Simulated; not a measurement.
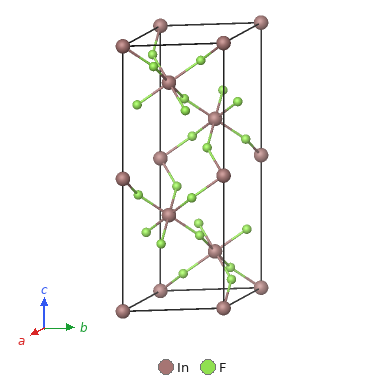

System: InF₃, space group R-3c (No. 167). The picture shows the conventional cell.

Input of the run:
```
crystal:
  lattice:
    - [2.7093229556, 1.5642283377, 4.8204560054]
    - [-2.7093229556, 1.5642283377, 4.8204560054]
    - [0.0, -3.1284566754, 4.8204560054]
  atoms:
    - { symbol: In, position: [0.0, 0.0, 0.0] }
    - { symbol: In, position: [0.5, 0.5, 0.5] }
    - { symbol: F, position: [0.8706738527, 0.6293261473, 0.25] }
    - { symbol: F, position: [0.25, 0.8706738527, 0.6293261473] }
    - { symbol: F, position: [0.6293261473, 0.25, 0.8706738527] }
    - { symbol: F, position: [0.1293261473, 0.3706738527, 0.75] }
    - { symbol: F, position: [0.75, 0.1293261473, 0.3706738527] }
    - { symbol: F, position: [0.3706738527, 0.75, 0.1293261473] }
kpoints:
  mp_grid: { grid: [6, 6, 6] }
hamiltonian:
  xc: pbesol
scf:
  occupations: { method: fixed }
phonons:
  method: dfpt
  dielectric: true
  qpoints: [[0, 0, 0]]
  rigid_motions: translations
```

Launched with:
```bash
dft run input.yaml --threads 4 --pin off --max-ram 7372MiB --backend cpu --events-out ev --progress --plain --runs-dir out
```

Method: perturbation theory at the zone centre of a relaxed insulator, optical modes (intensities summed over a level), dielectric tensors and Born charges, a negative frequency is imaginary, spin-unpolarised plane waves. Level: PBEsol.

| setting | value |
| --- | --- |
| periodic directions | 3 |
| potentials | PAW |
| wave cutoff | 420 eV |
| k mesh | 6×6×6 |

Predict the infrared spectrum of the zone-centre phonons.

The strongest infrared line is at 504.9 cm⁻¹, followed by 499.2 (62 % of it), 284.8 (32 % of it) and 146.4 (25 % of it).

| frequency (cm⁻¹) | degeneracy | infrared ((debye/Å)²/amu) |
| --- | --- | --- |
| 101.8 | 2 | 0 |
| 116.1 | 2 | 1.53 |
| 146.4 | 1 | 4.53 |
| 147.0 | 2 | 3.4 |
| 148.0 | 1 | 0 |
| 199.6 | 1 | 0 |
| 209.9 | 1 | 0 |
| 251.8 | 2 | 0 |
| 284.8 | 2 | 5.93 |
| 290.1 | 1 | 0 |
| 396.7 | 2 | 0 |
| 499.2 | 1 | 11.5 |
| 504.9 | 2 | 18.5 |
| 584.1 | 1 | 0 |

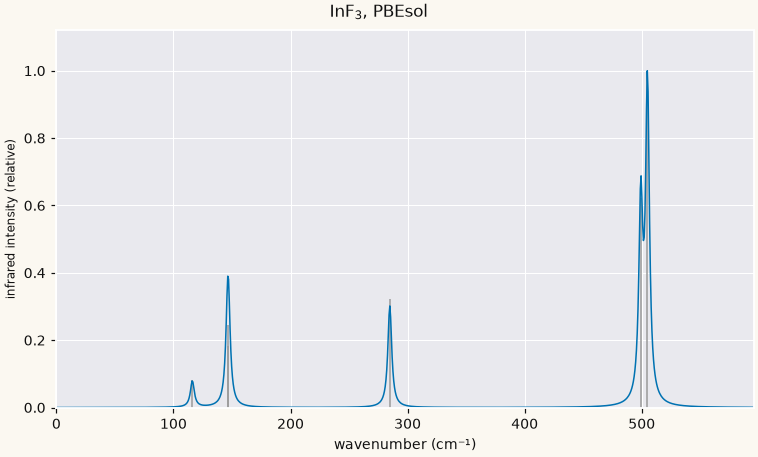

Lines are broadened by Lorentzians of 4 cm⁻¹ full width; the spectrum is scaled to its strongest line. These are zero-field (TO) frequencies; inactive modes don't show.

Cost: the PBEsol phonon run behind this took 3.2 min of wall time on 4 threads of Arm Neoverse V1, with a peak memory of 2.5 GiB. The host was shared, and the program was a development build.
